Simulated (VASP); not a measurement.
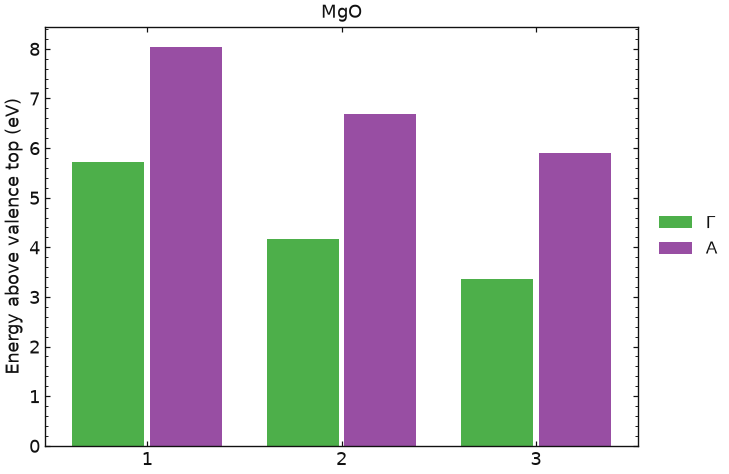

Lowest conduction level at each named k point, counted from the valence-band top at Γ, by several methods on one cell of wurtzite MgO, space group P6_3mc, 4 atoms in the cell; a = 3.300 Å, c = 5.009 Å (hexagonal axes). All runs are without spin-orbit coupling and carry no moments.

Question: Which column is which method? They are PBEsol, r2SCAN and TB-mBJ.

Answer: 1 is TB-mBJ; 2 is r2SCAN; 3 is PBEsol.

| method | program | Γ (eV) | A (eV) |
| --- | --- | --- | --- |
| PBEsol | VASP | 3.37 | 5.89 |
| r2SCAN | VASP | 4.16 | 6.68 |
| TB-mBJ | VASP | 5.71 | 8.04 |

Question: Does TB-mBJ shift these levels rigidly from PBEsol?

Answer: The shifts are +2.34 eV at Γ and +2.15 eV at A, and at points that aren't plotted +2.42 eV (K) and +2.54 eV (H): over the named points that both runs hold, a spread of 0.39 eV on a mean of 2.36 eV, so one shift describes them only roughly.

Settings. PBEsol: VASP PAW PBE potentials, release 64 (Mg, O), 9×9×6 k mesh, 520 eV cutoff, Gaussian smearing of 0.02 eV (VASP). r2SCAN: VASP PAW PBE potentials, release 64 (Mg, O), 9×9×6 k mesh, 520 eV cutoff, Gaussian smearing of 0.02 eV (VASP). TB-mBJ: VASP PAW PBE potentials, release 64 (Mg, O), 9×9×6 k mesh, 520 eV cutoff, Gaussian smearing of 0.02 eV (VASP).

The PAW data sets were made with another functional. The usual form of MgO is rocksalt. The cell was derived from a database entry in an earlier step, so it needn't be the measured one. LDA, GGA and most meta-GGA functionals understate gaps. TB-mBJ: this is a model potential built to give gaps, with no total energy.

Wall times with 4 atoms in the input: PBEsol band structure, 86 s; TB-mBJ band structure, 5.2 min; r2SCAN band structure, 7.6 min. They ran on one MPI rank of AMD EPYC 9R45 (Zen 5). Launch command: `mpirun -np 1 vasp_std > vasp.out`. This isn't a like-for-like benchmark. The hosts were shared with other jobs.
